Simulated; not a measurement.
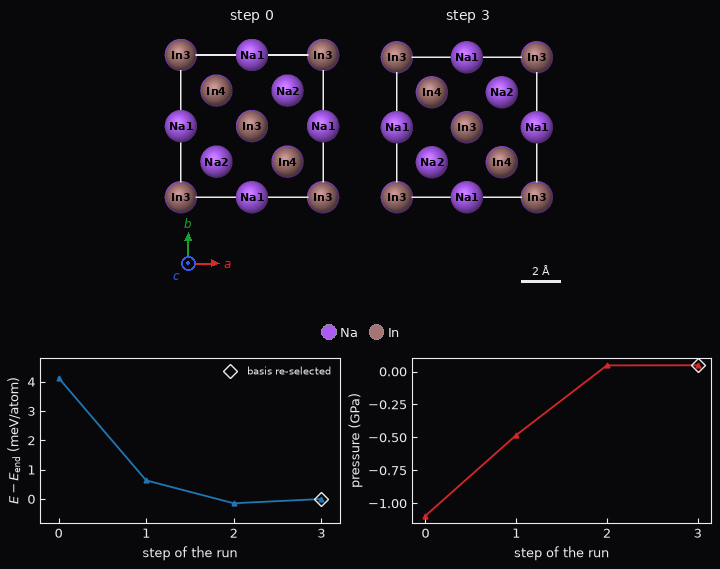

First and last geometry of a relaxation of a crystal of NaIn (a generated structure, set up in Fd-3m), with the history of the run. Style: spheres-only. Shown: the conventional cell (4 times the calculation's cell), along the c axis. Lengths and directions refer to the drawn axes.

Case: Tl → In on all its sites, cell and atoms relaxed.

Theory: DFT PBEsol, scalar-relativistic, plane waves, PAW. Settings: plane-wave cutoff 420 eV; k-point mesh 10 × 10 × 10; occupations gaussian; smearing width 0.1 eV; no spin polarisation; cell and atoms relaxed; force threshold 0.01 eV/Å; at most 60 steps.

### What do the curves and the structures tell?

It converged. After 2 accepted moves (3 points after the start) the energy has fallen by 4.1 meV per atom. All forces vanish by symmetry, so only the cell relaxes. The pressure goes from −1.09 to 0.05 GPa. At 1 point the geometry stayed and the basis and grid were re-selected for the new cell (energy shift of 0.1 meV per atom at most each time). The atoms keep their places relative to the cell (all moves are under 0.005 Å). The drawn cell changes as follows: a = b = c 7.426 → 7.308 Å (−1.6 %); the volume changes by −4.7 %. Among the contacts that change: Na1–In4 3.216 → 3.164 Å, Na1–Na2 3.216 → 3.164 Å, In3–In4 3.216 → 3.164 Å. The space group stays Fd-3m (No. 227). Cost: 33 s on 1 thread of Arm Neoverse V1, with other jobs on the host, peak memory 0.41 GiB.

| step | E − E(0), meV/atom | pressure, GPa | volume, Å³/atom | note |
| --- | --- | --- | --- | --- |
| 0 | 0.00 | -1.09 | 25.596 |  |
| 1 | -3.50 | -0.48 | 24.908 |  |
| 2 | -4.28 | 0.05 | 24.391 |  |
| 3 | -4.14 | 0.05 | 24.391 | same geometry, new basis |
